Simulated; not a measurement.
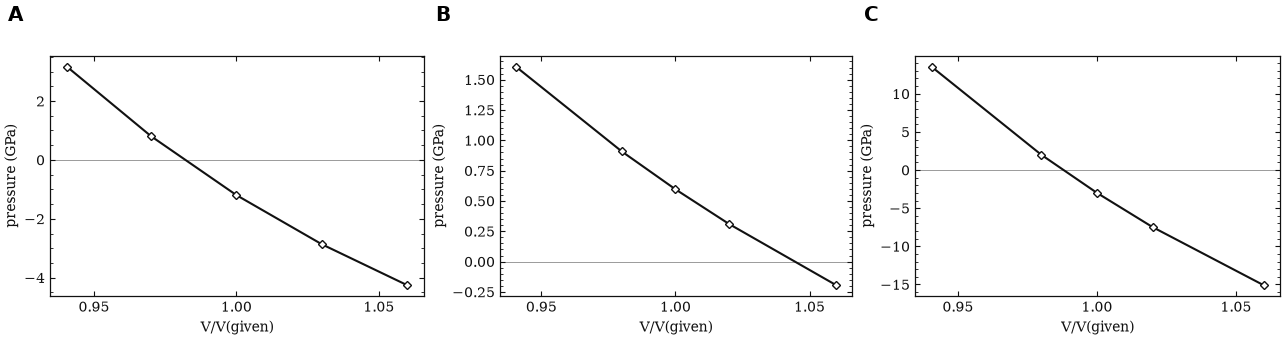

Each panel shows the pressure against V/V(given) for one of these solids: CuCl, Fm-3m (No. 225), 16.7 Å³/atom; Li, P6_3/mmc (No. 194), 20.1 Å³/atom; NbRu, P4/mmm (No. 123), 16.0 Å³/atom.

How it was computed, with an electronic-structure code: periodic Kohn-Sham DFT of a crystal at fixed atoms, scaled to the stated factor times the given cell; pressure positive in compression. Level: r2SCAN.

Match the panels to the solids.

A is CuCl (pressure from −4.258 GPa to 3.167 GPa); B is Li (pressure from −0.195 GPa to 1.607 GPa); C is NbRu (pressure from −15.1 GPa to 13.5 GPa).

For Li, limits of the calculation: shape and atomic fractions are frozen while scaling, which makes layered, chain and framework solids too stiff.

For NbRu, limits of the calculation: PAW files made with PBE; field gradient without spin-orbit coupling on heavy atoms; no gap: field gradients move with the k mesh; shape and atomic fractions are frozen while scaling, which makes layered, chain and framework solids too stiff.

Cost: 14 timed runs behind this (inputs of 2 atoms) needed 1.4 to 37 s of wall time each (median 5 s), on one thread of Arm Neoverse V1 or Intel Xeon 6975P-C (Granite Rapids). The hosts were shared, and the program was a development build.
